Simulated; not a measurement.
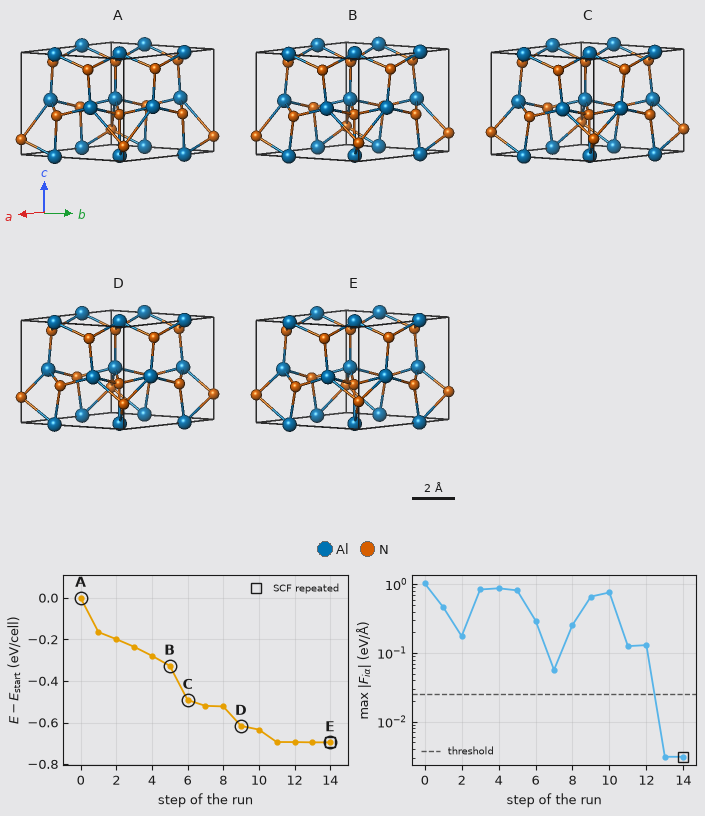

Frames of a relaxation of a defect cell of composition Al₆N₇ (cell charge −1), marked on the history of the run. The picture is a ball-and-stick view of the cell of the calculation, reduced to other axes, seen from a free direction. Lengths and directions refer to the drawn axes.

Case: N interstitial, charge -1, atoms relaxed at the host's cell.

Computed with an electronic-structure code, DFT PBE, scalar-relativistic, plane waves, PAW. (plane-wave cutoff 420 eV; k-point mesh 2 × 2 × 2; occupations gaussian; smearing width 0.01 eV; no spin polarisation; atoms relaxed in a fixed cell; force threshold 0.025 eV/Å; at most 45 steps)

Describe the path.

The atom that moves furthest is an N atom (0.62 Å along +c). Largest moves by element: N 0.62 Å, Al 0.14 Å. The lattice vectors keep their values. Near-neighbour distances that change, for instance: Al–N 2.504 → 1.966 Å, Al–N 1.913 → 2.224 Å, Al–N 2.015 → 1.905 Å, Al–N 1.887 → 1.983 Å. Among the angles between lasting bonds that change: Al–N–Al 106.2° → 86.8°, Al–N–Al 107.7° → 90.4°, N–Al–N 177.6° → 162.7°. The energy falls by 0.695 eV per cell of the calculation in 13 accepted moves (14 points after the start). Largest force component: 1 eV/Å at the start, 0.0031 eV/Å at the end. 1 step only repeated the SCF at the same geometry. Cost: 8 s on 4 threads of Arm Neoverse V1 (shared host), peak memory 0.4 GiB. From step 0 to 5: an N atom moves most (0.17 Å), energy −0.327 eV per cell of the calculation. From step 5 to 6: an N atom moves most (0.20 Å), energy −0.165 eV per cell of the calculation. From step 6 to 9: an N atom moves most (0.14 Å), energy −0.125 eV per cell of the calculation. From step 9 to 14: an N atom moves most (0.12 Å), energy −79.0 meV per cell of the calculation.

```tsv
step	E − E(0), meV/atom	largest force component, eV/Å	note
0	0.00	1.0314	
1	-12.67	0.4655	
2	-15.28	0.1760	
3	-18.11	0.8414	
4	-21.43	0.8756	
5	-25.13	0.8180	
6	-37.79	0.2971	
7	-39.97	0.0568	
8	-40.17	0.2568	
9	-47.40	0.6641	
10	-48.75	0.7615	
11	-53.35	0.1261	
12	-53.37	0.1304	
13	-53.48	0.0031	
14	-53.48	0.0031	same geometry, SCF repeated
```

Limits of the set-up: the k-point mesh may be coarse for a cell with partly filled bands; the periodic images lie only 5.0 Å apart, so the values are limited by the cell's size; the cell is charged, on a uniform background, and energies carry no finite-size correction.
